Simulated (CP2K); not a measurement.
System: Ti₂Sn, space group P6_3/mmc (No. 194).

Structure:
```yaml
crystal:
  lattice:
    - [4.65300, 0.00000, 0.00000]
    - [-2.32650, 4.02962, 0.00000]
    - [0.00000, 0.00000, 5.70000]
  atoms:
    - { symbol: Sn, position: [0.66667, 0.33333, 0.75000] }
    - { symbol: Sn, position: [0.33333, 0.66667, 0.25000] }
    - { symbol: Ti, position: [0.00000, 0.00000, 0.50000] }
    - { symbol: Ti, position: [0.00000, 0.00000, 0.00000] }
    - { symbol: Ti, position: [0.66667, 0.33333, 0.25000] }
    - { symbol: Ti, position: [0.33333, 0.66667, 0.75000] }
```

Calculation (CP2K 2026.2): DFT in Gaussian orbitals with a plane-wave density, no spin polarisation; energies at scaled volumes of the given cell, shape and fractions fixed, counted from the fit's minimum, third-order Birch-Murnaghan fit. Level: PBEsol.

k mesh 7×7×5; occupations Fermi–Dirac; smearing width 0.05 eV; potentials GTH PBE with UZH TZVP basis; density cutoff 6123 eV; program settings ngrids 4, basis sets Sn TZVP-MOLOPT-PBE-GTH-q4, basis sets Ti TZVP-MOLOPT-PBE-GTH-q12, cutoff ry 450 Ry, rel cutoff ry 60 Ry.

Predict the energy and pressure against volume. The volume takes the values 16.74, 17.10, 17.46, 17.81, 18.17, 18.52, 18.88 Å³/atom.

A third-order Birch–Murnaghan fit gives V0 = 18.19 Å³/atom, B0 = 119 GPa and B′ = 4.2. The energy is 49.33 meV/atom at volume 16.74 Å³/atom and 9.17 meV/atom at 18.88 Å³/atom; the lowest computed point is at volume 18.17 Å³/atom (−0.02 meV/atom). The pressure falls from 11.76 GPa at volume 16.74 Å³/atom to −4.10 GPa at 18.88 Å³/atom, and changes sign near 18.19 Å³/atom.

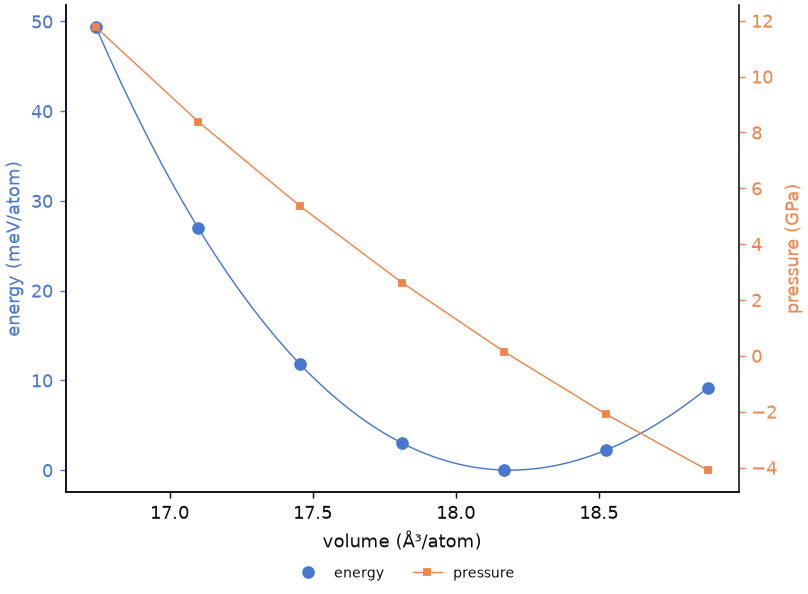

Keep in mind: shape and atomic fractions are frozen while scaling, which makes layered, chain and framework solids too stiff.

Cost: the PBEsol equation of state behind this (6 atoms in its input) needed 5.9 min of wall time on 3 threads of Arm Neoverse V2. The host was shared with other jobs, which can slow a run.
